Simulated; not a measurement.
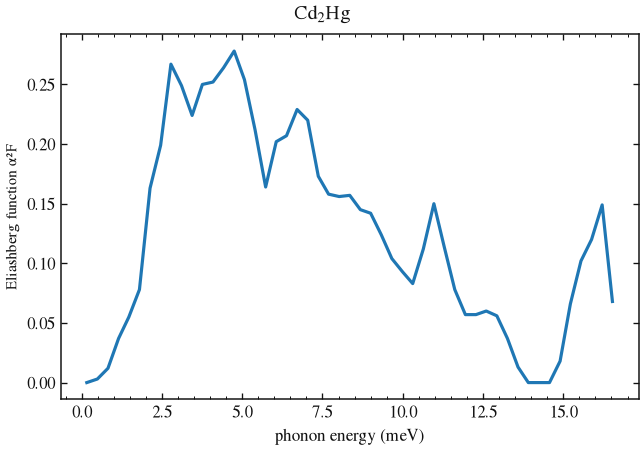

The plot gives the computed Eliashberg function α²F against phonon energy for Cd₂Hg, space group I4/mmm (No. 139).

The given structure:
```
CELL_PARAMETERS angstrom
-2.01035 2.01035 4.42340
2.01035 -2.01035 4.42340
2.01035 2.01035 -4.42340
ATOMIC_POSITIONS crystal
Cd 0.33386 0.33386 0.00000
Cd 0.66614 0.66614 0.00000
Hg 0.00000 0.00000 0.00000
```

How it was computed, with an electronic-structure code: plane-wave density functional theory, PAW datasets, Methfessel-Paxton smearing 0.2 eV: Eliashberg function alpha2F from a displaced supercell, averaged over each step of the axis. Level: PBE, no spin polarisation.

PAW set soft_2; wave cutoff 420 eV; k mesh 12×12×12; supercell (2, 2, 2); fine mesh 24×24×24.

Question: Where are the peaks of the Eliashberg function, and where does it end?

Answer: One of the two strongest peaks, nearly equal, lies near 4.8 meV, with others near 2.8, 6.7 and 11.0 meV; the spectrum ends near 16.7 meV.

Note: no spin-orbit coupling, which matters for these elements; not converged in the fine mesh; small supercell, couplings not converged in it.

Timing: the PBE phonon run behind this took 23 min of wall time on 8 threads of Arm Neoverse V1, with a peak memory of 12 GiB. Command: `dft run input.yaml --threads 8 --pin off --max-ram 15360MiB --backend cpu --events-out ev --progress --plain --runs-dir out`. The host was shared, and the program was a development build.
